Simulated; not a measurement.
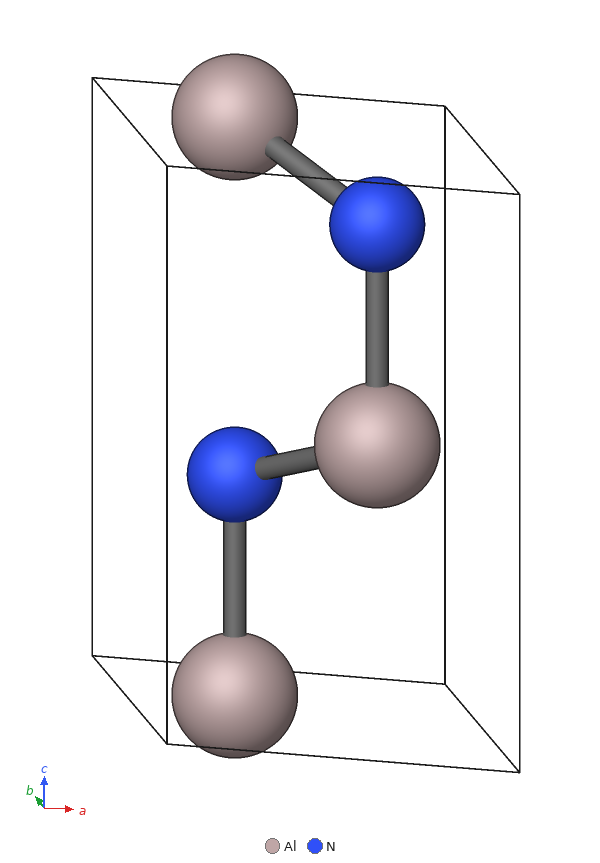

A ball-and-stick picture of a crystal structure, seen slightly off an axis. The conventional unit cell is drawn as a box. Cell: a = 3.13 Å, b = 3.13 Å, c = 5.02 Å, α = 90.00°, β = 90.00°, γ = 120.00°.

The model was built from a structure as deposited in the Crystallography Open Database. Earlier steps of the study, as a rule a relaxation of our own, may have changed the cell and positions, so they can lie some per cent off the listed ones. It went into a calculation with the program.

Question: What structure is drawn here?

Answer: Formula: AlN. Space group: P6_3mc (No. 186). Lattice: primitive hexagonal. The prototype is wurtzite. Atoms per cell: 4 (2 Al, 2 N). The Al atoms are each bonded to four N in a tetrahedral arrangement at about 1.9 Å. Each N has four Al in a tetrahedral arrangement at about 1.9 Å. The bonds build a three-dimensional framework.

Results below were computed with DFT PBE, scalar-relativistic, plane waves, PAW; the settings were a cutoff energy of 420 eV, Brillouin-zone sampling on a 12×12×6 mesh, Gaussian smearing of 0.02 eV, no spin polarisation.

Question: Does it come out as a metal, or with a gap?

Answer: An insulator at this level, with a gap of 4.03 eV, direct.

Question: How are the electrons shared out in a Bader analysis?

Answer: Al +2.43 e; N -2.43 e.

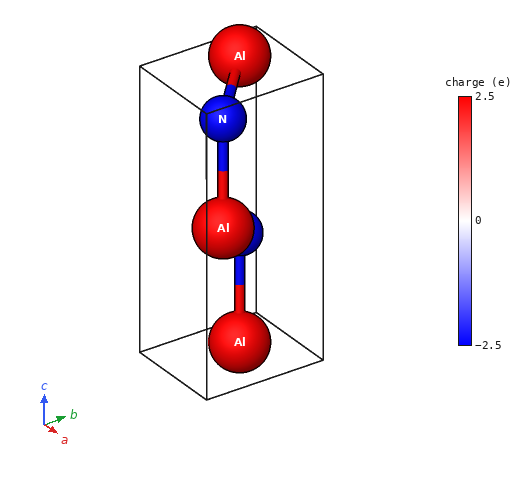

The atoms coloured by those charges. The run's cell of 4 atoms is drawn, so axes and origin can differ from the first picture.

Question: Is the structure in equilibrium?

Answer: Yes. All forces vanish to within 0.01 eV/Å. The pressure is 0.0 GPa, close to zero.

Timing: a run of the PBE single point behind this (4 atoms in its input) took 46 s of wall time on one thread of Arm Neoverse V2. Launch command: `dft run input.yaml --threads 1 --pin off --max-ram 2560MiB --backend cpu --events-out ev --progress --plain --runs-dir out`. The host was shared, and the program was a development build.
